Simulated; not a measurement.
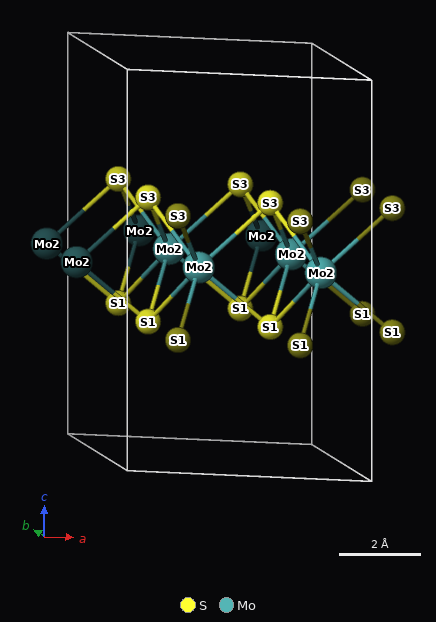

The starting structure (ball-and-stick view of the 2 × 2 repeat of the cell, with the vacuum cut short, seen slightly off an axis; neighbours outside the cell are drawn fainter; atoms are numbered from 1 in the order of the input). Near neighbours in the crystal (not all of them lie inside the picture): S has 3 Mo at 2.41 Å; Mo has 6 S at 2.41 Å.

Geometry relaxation of MoS2

- system: MoS2 (slab, 3 atoms in the cell)
- method: DFT PBE+D3(BJ), scalar-relativistic, plane waves, PAW, no spin polarisation

The structure derives from an entry of the Crystallography Open Database. Figures and captions count atoms from 1; the log counts them from 0 in places.

Input file:
```yaml
crystal:
  lattice:
    - [3.1794699326, 0.0, 0.0]
    - [-1.5897349663, 2.7535017322, 0.0]
    - [0.0, 0.0, 32.2630185773]
  atoms:
    - { symbol: S, position: [0.3333333333, 0.6666666667, 0.4514239523] }
    - { symbol: Mo, position: [0.6666666667, 0.3333333333, 0.5] }
    - { symbol: S, position: [0.3333333333, 0.6666666667, 0.5485760477] }
  periodic: [true, true, false]
basis:
  ecutwfc: 420
kpoints:
  mp_grid: { grid: [12, 12, 1] }
hamiltonian:
  xc: pbe
  dispersion: d3bj
scf:
  occupations: { method: gaussian, width: 0.02 }
output:
  forces: true
  stress: true
  eigenvalues: true
  write_density: true
  write_potential: true
  elf: true
  volumetric_format: npy
relax:
  adjacent_minimum: "off"
  f_tol: 0.003
  max_steps: 40
```

Launch command:
```bash
dft run input.yaml --threads 1 --pin off --max-ram 2560MiB --backend cpu --events-out ev --progress --plain --runs-dir out
```

What the program printed:
```
Warning: output.stress: scf.convergence.dr2_threshold = 9e-9 eV (the default of a walk held to its f_tol) is looser than the 3e-10 eV advised for a printed stress (1e-10 eV for each atom of the cell: 3). What an SCF threshold leaves in a stress goes as its square root, and in the free energy as the threshold itself, and one threshold admits the most on a small cell: of the crystals measured, under no hybrid functional and no lock of the moments, on runs that ended without the residual-converged pass, on stresses that held no estimate of that error, the worst erred by over 100 MPa in a component at 1e-7 eV an atom and by under 5 at 1e-10. Every solve of this run answers to scf.convergence.dr2_threshold, and the tensor of one is reported: a single SCF on the reported geometry and on this run's grids (its basis.xc_grid and basis.ecutrho_ratio typed), with scf.convergence.dr2_threshold at 3e-10 eV or tighter, prints it and tightens no other solve. Else set scf.convergence.dr2_threshold to 3e-10 eV or tighter. The threshold is an SCF's pass mark: one that does not reach it within its budget of iterations ends unconverged, or closes short of it on a stop that the run arms, and scf.convergence.dr2_threshold's page says what that costs each kind of run
Engine: dft, x86_64-unknown-linux-gnu
Pseudopotentials: kind: paw
Pseudopotential: S, paw, valence charge 6, recommended cutoff 420 eV (normal), S.paw
Pseudopotential: Mo, paw, valence charge 14, recommended cutoff 420 eV (normal), Mo.paw
Functional definition: PBE
  parameter kappa = 0.804
  parameter beta = 0.06672455060314922
  exchange = pbe_x(kappa = kappa, mu = beta*pi^2/3)
  correlation = pbe_c(beta = beta)
Crystal: 3 atoms, lattice volume = 282.452 Å³
Basis set: ecut = 420 eV, 5543 PW (Γ), exchange–correlation on 48×48×432 points (8 copies of the dense FFT grid, shifted against one another)
Bands: 17, of which v1, the nominal top of the filled ones, is band 13 counted from 1 (12 counted from 0)
Symmetry: 12 space group operations
Space group: P-6m2 (ITA 187), of the structure as read, at distance tolerance 6.6e-5 Å
k-points: 19 of 144 (time reversal used)
Non-local potential: S, projectors of the file, l = 0: 2, l = 1: 2, l = 2: 2
Non-local potential: Mo, projectors of the file, l = 0: 3, l = 1: 2, l = 2: 2, l = 3: 1
PAW form: soft (Blöchl's): semilocal exchange-correlation on the pseudo side does not see the compensation charge
PAW one-centre angular grid: S, 110 points (default); XC on 64 Gauss nodes
PAW one-centre angular grid: Mo, 590 points (default); XC on 64 Gauss nodes
Initial density: superposition of atomic densities (neutral atoms: chi_scale 0, normalization atom), corrected by the library's trained network
Initial wavefunctions: pseudopotential atomic-orbital guess
Functional: x = pbe(κ = 0.804, μ = 0.2195149727645171), c = pbe(β = 0.06672455060314922)
SCF iter   1: F=—  HF=-6763.747862 eV  |F-HF|=—  |Δ(HF+E_count)|=         —  Δρ=2.35e-3  dr2=4.73e-3  ethr=1.77e-3  ⟨swp⟩=15.8  Hψ=3397  notcnv=0
preconditioner: auto → Resta (q_TF=auto, 1.833 Å⁻¹)  ε∞=2.4  [insulator: Δε(μ)=1.698 eV  Ē_g=8.014 eV  σ=0.020 eV  W_gap=1.00  n_scr=18 (ndim 8)  ℏωp=9.4 eV  f_vac=0.780  D(μ)=0.00/eV (n_scr^D=0)  ε∞_Penn≈2.4  vacuum switching on, ρ_ref=4.7e-3 e/Å³]
SCF iter   2: F=—  HF=-6763.754199 eV  |F-HF|=—  |Δ(HF+E_count)|=   6.34e-3  Δρ=1.34e-3  dr2=2.32e-3  ethr=1.82e-5  ⟨swp⟩=3.4  Hψ=1047  notcnv=0
SCF iter   3: F=—  HF=-6763.756875 eV  |F-HF|=—  |Δ(HF+E_count)|=   2.68e-3  Δρ=8.48e-4  dr2=3.36e-3  ethr=8.91e-6  ⟨swp⟩=3.6  Hψ=760  notcnv=0
SCF iter   4: F=—  HF=-6763.757032 eV  |F-HF|=—  |Δ(HF+E_count)|=   1.57e-4  Δρ=5.29e-5  dr2=9.56e-6  ethr=8.91e-6  ⟨swp⟩=2.6  Hψ=540  notcnv=0
SCF iter   5: F=—  HF=-6763.757025 eV  |F-HF|=—  |Δ(HF+E_count)|=   6.71e-6  Δρ=2.79e-5  dr2=2.37e-6  ethr=3.68e-8  ⟨swp⟩=3.8  Hψ=833  notcnv=0
SCF iter   6: F=—  HF=-6763.757027 eV  |F-HF|=—  |Δ(HF+E_count)|=   1.98e-6  Δρ=7.80e-6  dr2=3.20e-7  ethr=9.11e-9  ⟨swp⟩=3.4  Hψ=663  notcnv=0
SCF iter   7: F=-6763.757028 eV  HF=-6763.757028 eV  |F-HF|=6.02e-9  |Δ(HF+E_count)|=   2.07e-7  Δρ=2.12e-6  dr2=1.25e-8  ethr=8.65e-10  ⟨swp⟩=17.8  Hψ=3624  notcnv=0
SCF 1 converged in 7 iterations: F = -6763.757028 eV  dr2 = 1.25e-8
  greatest PAW one-centre occupation: 0.998 electrons in one spin orbital (limit 2), on the Mo atom at site 1 (counted from 0), in its partial waves of l = 0
relax step   1: F+E_penalty+E_count = -6763.75702769 eV  Δ(F+E_penalty+E_count) = +0.000e0 eV  max|allowed force component| = 1.542e-1 eV/Å  Δτ_max = 0.0000 Å  (7 SCF iters, dr2 threshold 2.25e-7 eV, accepted)
Initial density: handed on by an earlier stage of this run
Initial wavefunctions: those handed on with the density
iter 1 solved again at ethr=3.00e-6 eV; its pass at ethr=3.10e-3 eV (dr2=7.79e-4 eV) is discarded
SCF iter   1: F=—  HF=-6763.758177 eV  |F-HF|=—  |Δ(HF+E_count)|=         —  Δρ=4.46e-4  dr2=7.92e-4  ethr=3.00e-6  ⟨swp⟩=3.1  Hψ=1487  notcnv=0
preconditioner: auto → Resta (q_TF=auto, 1.833 Å⁻¹)  ε∞=2.4  [insulator: Δε(μ)=1.632 eV  Ē_g=8.066 eV  σ=0.020 eV  W_gap=1.00  n_scr=18 (ndim 8)  ℏωp=9.4 eV  f_vac=0.782  D(μ)=0.00/eV (n_scr^D=0)  ε∞_Penn≈2.4  vacuum switching on, ρ_ref=4.7e-3 e/Å³]
SCF iter   2: F=—  HF=-6763.758135 eV  |F-HF|=—  |Δ(HF+E_count)|=   4.16e-5  Δρ=3.32e-4  dr2=7.46e-4  ethr=3.00e-6  ⟨swp⟩=2.5  Hψ=540  notcnv=0
SCF iter   3: F=—  HF=-6763.758035 eV  |F-HF|=—  |Δ(HF+E_count)|=   9.97e-5  Δρ=1.57e-4  dr2=6.67e-5  ethr=2.87e-6  ⟨swp⟩=2.7  Hψ=482  notcnv=0
SCF iter   4: F=—  HF=-6763.758024 eV  |F-HF|=—  |Δ(HF+E_count)|=   1.11e-5  Δρ=3.28e-5  dr2=2.33e-6  ethr=2.56e-7  ⟨swp⟩=3.2  Hψ=645  notcnv=0
SCF iter   5: F=-6763.758024 eV  HF=-6763.758024 eV  |F-HF|=6.00e-9  |Δ(HF+E_count)|=   1.46e-7  Δρ=8.10e-6  dr2=1.32e-7  ethr=5.71e-9  ⟨swp⟩=20.1  Hψ=4008  notcnv=0
SCF 2 converged in 5 iterations: F = -6763.758024 eV  dr2 = 1.32e-7
relax step   2: F+E_penalty+E_count = -6763.75802412 eV  Δ(F+E_penalty+E_count) = -9.964e-4 eV  max|allowed force component| = 7.326e-2 eV/Å  Δτ_max = 0.0121 Å  (5 SCF iters, dr2 threshold 1.49e-6 eV, accepted)
SCF iter   1: F=—  HF=-6763.758343 eV  |F-HF|=—  |Δ(HF+E_count)|=         —  Δρ=1.40e-4  dr2=7.94e-5  ethr=3.08e-6  ⟨swp⟩=2.8  Hψ=963  notcnv=0
preconditioner: auto → Resta (q_TF=auto, 1.833 Å⁻¹)  ε∞=2.4  [insulator: Δε(μ)=1.662 eV  Ē_g=8.057 eV  σ=0.020 eV  W_gap=1.00  n_scr=18 (ndim 8)  ℏωp=9.4 eV  f_vac=0.781  D(μ)=0.00/eV (n_scr^D=0)  ε∞_Penn≈2.4  vacuum switching on, ρ_ref=4.7e-3 e/Å³]
SCF iter   2: F=—  HF=-6763.758318 eV  |F-HF|=—  |Δ(HF+E_count)|=   2.43e-5  Δρ=1.06e-4  dr2=7.73e-5  ethr=3.05e-7  ⟨swp⟩=3.7  Hψ=809  notcnv=0
SCF iter   3: F=—  HF=-6763.758308 eV  |F-HF|=—  |Δ(HF+E_count)|=   1.05e-5  Δρ=4.83e-5  dr2=6.13e-6  ethr=2.97e-7  ⟨swp⟩=2.9  Hψ=474  notcnv=0
SCF iter   4: F=-6763.758307 eV  HF=-6763.758307 eV  |F-HF|=9.68e-8  |Δ(HF+E_count)|=   1.07e-6  Δρ=1.05e-5  dr2=2.44e-7  ethr=1.29e-9  ⟨swp⟩=17.1  Hψ=4177  notcnv=0
SCF 3 converged in 4 iterations: F = -6763.758307 eV  dr2 = 2.44e-7
relax step   3: F+E_penalty+E_count = -6763.75830653 eV  Δ(F+E_penalty+E_count) = -2.824e-4 eV  max|allowed force component| = 2.903e-4 eV/Å  Δτ_max = 0.0039 Å  (4 SCF iters, dr2 threshold 3.35e-7 eV, accepted)
iter 1 solved again at ethr=9.64e-10 eV; its pass at ethr=3.10e-3 eV (dr2=2.51e-7 eV) is discarded
SCF iter   1: F=—  HF=-6763.758319 eV  |F-HF|=—  |Δ(HF+E_count)|=         —  Δρ=1.06e-5  dr2=2.51e-7  ethr=9.64e-10  ⟨swp⟩=1.0  Hψ=1102  notcnv=0
preconditioner: auto → Resta (q_TF=auto, 1.833 Å⁻¹)  ε∞=2.4  [insulator: Δε(μ)=1.661 eV  Ē_g=8.056 eV  σ=0.020 eV  W_gap=1.00  n_scr=18 (ndim 8)  ℏωp=9.4 eV  f_vac=0.781  D(μ)=0.00/eV (n_scr^D=0)  ε∞_Penn≈2.4  vacuum switching on, ρ_ref=4.7e-3 e/Å³]
SCF iter   2: F=—  HF=-6763.758307 eV  |F-HF|=—  |Δ(HF+E_count)|=   1.25e-5  Δρ=6.31e-6  dr2=2.01e-7  ethr=9.64e-10  ⟨swp⟩=2.7  Hψ=506  notcnv=0
SCF iter   3: F=—  HF=-6763.758307 eV  |F-HF|=—  |Δ(HF+E_count)|=   1.52e-8  Δρ=4.45e-6  dr2=6.96e-8  ethr=7.72e-10  ⟨swp⟩=3.4  Hψ=570  notcnv=0
SCF iter   4: F=—  HF=-6763.758307 eV  |F-HF|=—  |Δ(HF+E_count)|=   4.20e-9  Δρ=1.99e-6  dr2=1.52e-8  ethr=2.68e-10  ⟨swp⟩=1.3  Hψ=343  notcnv=0
SCF iter   5: F=-6763.758307 eV  HF=-6763.758307 eV  |F-HF|=4.00e-10  |Δ(HF+E_count)|=  5.88e-10  Δρ=3.22e-7  dr2=2.81e-10  ethr=3.46e-11  ⟨swp⟩=14.3  Hψ=3080  notcnv=0
SCF 4 converged in 5 iterations: F = -6763.758307 eV  dr2 = 2.81e-10
relax step   4: F+E_penalty+E_count = -6763.75830661 eV  Δ(F+E_penalty+E_count) = -7.790e-8 eV  max|allowed force component| = 1.568e-4 eV/Å  Δτ_max = 0.0000 Å  (5 SCF iters, accepted)
```

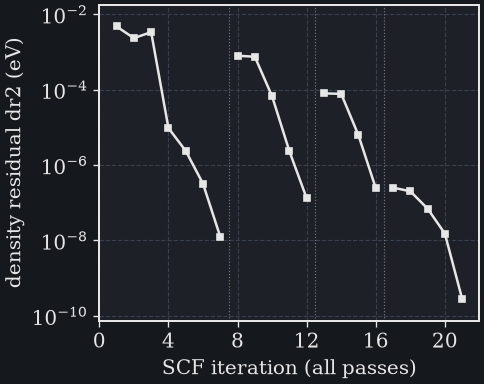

Convergence of the self-consistent field: density residual dr2 against the SCF iteration. The dotted lines part the SCF passes of the relaxation: geometry steps, rejected trials and re-solves on a re-selected basis. The passes take 7, 5, 4 and 5 iterations.

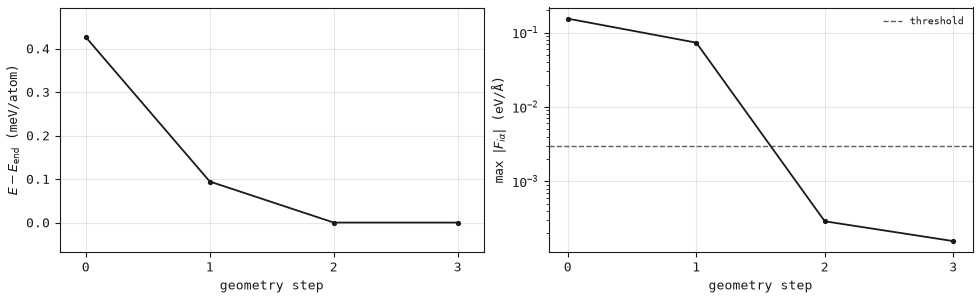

Progress of the relaxation, step by step (the first geometry is step 0 here and step 1 in the log). The largest moves, 0.008 Å, are those of S1 and S3. Mo stays in place. The cell stays as it was. Among the contacts that change: Mo2–S3 2.414 → 2.408 Å. The energy falls by 0.4 meV per atom in 3 geometry steps. The largest force component goes from 0.15 to 0.00016 eV/Å. (Atoms are counted from 1 in the order of the input.)

```
SCF converged after 5 iterations
Free energy (F): -6763.758307 eV
Harris-Foulkes:  -6763.758307 eV  (|F-HF|=4.00e-10)
Internal energy: -6763.758307 eV  (E = F + TS)
E sigma→0 (E₀):  -6763.758307 eV
Fermi energy:    -5.107783 eV
--- Per-component energies (eV) ---
  E_band       = -576.268970
  E_kinetic    = 655.380737
  E_local      = -48184.080567  (includes V_loc(G=0)·N_el)
  E_nonlocal   = 199.092603
  E_hartree    = 23655.612275
  E_xc         = -378.209021
  E_vxc        = -404.577548  (∫ρ·V_xc dr)
  E_paw        = -4401.503322  (= ΣΔE_a)
  E_vpaw       = -153.307382  (= ΣTr[D̂ρ^β])
  E_aug_tail   = 0.000042  (compensation charges beyond the density's cutoff)
  E_ewald      = 21690.892038
  E_disp       = -0.943091  (pairwise vdW)
  E_smearing   = -0.000000  (= −TS)
  E_closure    = -0.000000  (closes the sum)
  Σ components = -6763.758307   (vs F -6763.758307, Δ=0.00e0)
--- Forces (eV/Å), atoms counted from 1 ---
  atom   1  S      0.00000000    -0.00000000    -0.00015679
  atom   2  Mo     0.00000000    -0.00000000     0.00000000
  atom   3  S     -0.00000000    -0.00000000     0.00015679
  max |Σ_I F_I| component: 9.25e-17 eV/Å
--- 2D stress c σ (N/m, compression-positive) ---
       -1.331074      -0.000000       0.000000
       -0.000000      -1.331074       0.000000
        0.000000       0.000000       0.000000
  P = ½ c Tr σ = -1.3311 N/m
--- Band table (eV; the first three rows and the last of 19) ---
  k-point 0: bands = ["-66.8060", "-40.9459", "-40.7362", "-40.7362", "-20.0485", "-18.7272", "-11.5607", "-8.5697", "-8.5697", "-7.7087", "-7.4559", "-7.4559", "-5.9380", "-3.1704", "-3.1704", "-2.9131", "-2.9131"]
  k-point 1: bands = ["-66.8034", "-40.9408", "-40.7620", "-40.7420", "-19.9457", "-18.6854", "-11.4438", "-8.7974", "-8.4621", "-8.2099", "-7.6193", "-7.1108", "-5.9901", "-3.3038", "-3.1917", "-3.0298", "-2.9898"]
  k-point 2: bands = ["-66.7965", "-40.9269", "-40.8322", "-40.7581", "-19.6533", "-18.5666", "-11.1505", "-9.3185", "-8.8595", "-8.1617", "-8.0044", "-7.0141", "-6.2255", "-3.6267", "-3.3567", "-3.3012", "-2.5753"]
  k-point 18: bands = ["-66.7632", "-41.0195", "-40.9757", "-40.8603", "-17.9063", "-17.8283", "-11.3593", "-10.5320", "-10.0140", "-9.4942", "-8.8108", "-8.0825", "-5.9620", "-4.2774", "-2.8639", "-2.3839", "-1.0560"]
--- Relaxed structure (4 steps of the walk, 4 accepted, 0 SCFs on fresh bases) ---
  F+E_penalty+E_count = -6763.75830661 eV   max|allowed force component| = 1.568e-4 eV/Å
  cell:  # Å, volume = 282.4523 Å³
    - [3.179469932599771, 0.0, 0.0]
    - [-1.5897349662998854, 2.7535017322001987, 0.0]
    - [0.0, 0.0, 32.2630185773]
  atoms:
    - { symbol: S, position: [0.3333333333333333, 0.6666666666666666, 0.451680366485164] }
    - { symbol: Mo, position: [0.6666666666666667, 0.3333333333333333, 0.5] }
    - { symbol: S, position: [0.3333333333333333, 0.6666666666666666, 0.5483196335148359] }
```

Trajectory as extended XYZ (Å, eV, eV/Å), 4 frames, from step=1 to step=4:
```
3
Lattice="3.1795 0.0000 0.0000 -1.5897 2.7535 0.0000 0.0000 0.0000 32.2630" Properties=species:S:1:pos:R:3:forces:R:3 step=1 energy=-6763.75703
S     0.0000    1.8357   14.5643    0.0000   0.0000   0.1542
Mo    1.5897    0.9178   16.1315    0.0000   0.0000   0.0000
S     0.0000    1.8357   17.6987    0.0000   0.0000  -0.1542
3
Lattice="3.1795 0.0000 0.0000 -1.5897 2.7535 0.0000 0.0000 0.0000 32.2630" Properties=species:S:1:pos:R:3:forces:R:3 step=2 energy=-6763.75802
S     0.0000    1.8357   14.5764    0.0000   0.0000  -0.0733
Mo    1.5897    0.9178   16.1315    0.0000   0.0000   0.0000
S     0.0000    1.8357   17.6866    0.0000   0.0000   0.0733
3
Lattice="3.1795 0.0000 0.0000 -1.5897 2.7535 0.0000 0.0000 0.0000 32.2630" Properties=species:S:1:pos:R:3:forces:R:3 step=3 energy=-6763.75831
S     0.0000    1.8357   14.5726    0.0000   0.0000  -0.0003
Mo    1.5897    0.9178   16.1315    0.0000   0.0000   0.0000
S     0.0000    1.8357   17.6904    0.0000   0.0000   0.0003
3
Lattice="3.1795 0.0000 0.0000 -1.5897 2.7535 0.0000 0.0000 0.0000 32.2630" Properties=species:S:1:pos:R:3:forces:R:3 step=4 energy=-6763.75831
S     0.0000    1.8357   14.5726    0.0000   0.0000  -0.0002
Mo    1.5897    0.9178   16.1315    0.0000   0.0000   0.0000
S     0.0000    1.8357   17.6904    0.0000   0.0000   0.0002
```

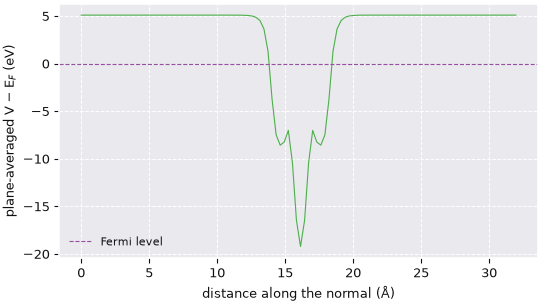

Plane average of the electrostatic potential energy of an electron across the cell, from the Fermi level. The vacuum level lies 5.11 eV above the Fermi level.

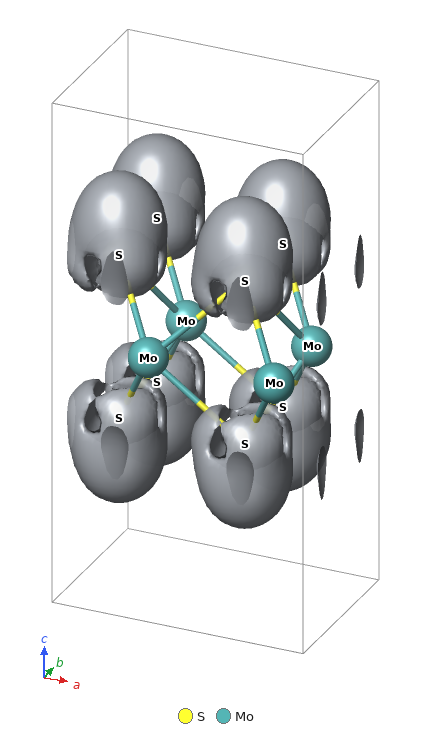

Isosurface of the ELF at 0.8 (grey), seen slightly off an axis. Core shells and regions of very low density are left out. Sticks mark near contacts. Counts are for one cell; the picture repeats the cell along the surface.  Values along some short contacts: Mo–S (2.41 Å): the ELF is about 0.45 at the midpoint. The plotted fields are those of the smooth pseudo-waves, so they aren't physical inside the PAW spheres.

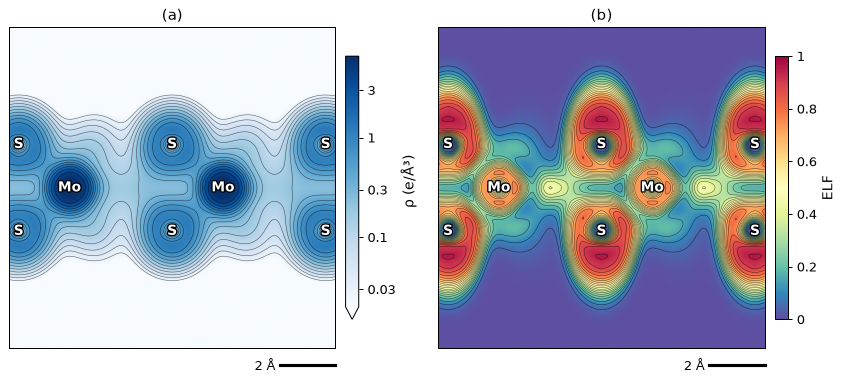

(a) valence charge density (pseudo); (b) ELF on the (110) plane of the calculation cell, a cut from vacuum to vacuum. The section cuts through S and Mo sites. Mo–S (2.41 Å): the density is about 0.61 e/Å³ at the midpoint; the ELF is about 0.45 at the midpoint. The density dies away to nearly zero in the vacuum. The strong features right at Mo lie inside the PAW spheres (semicore, d or f shells) and say nothing about bonding.

Results in brief:

| quantity | value |
| --- | --- |
| outcome | converged |
| electrons treated | 26 |
| free energy | −6763.7583 eV |
| vacuum level above the Fermi level, top face | 5.11 eV |
| vacuum level above the Fermi level, bottom face | 5.11 eV |
| Fermi energy | −5.108 eV |
| gap on the k-point mesh | 1.66 eV |
| final volume | 282.45 Å³ |
| vacuum level above the Fermi level (upper face) | 5.11 eV |
| largest force (length of the vector) at the end | under 0.001 eV/Å |
| hardware | 1 thread of Intel Xeon @ 2.90GHz (Ice Lake), 192 GiB of memory available, shared host |
| wall time | 42 s |
| peak memory | 0.51 GiB |

Remarks:

The program warns: the SCF threshold is looser than advised for the printed stress.
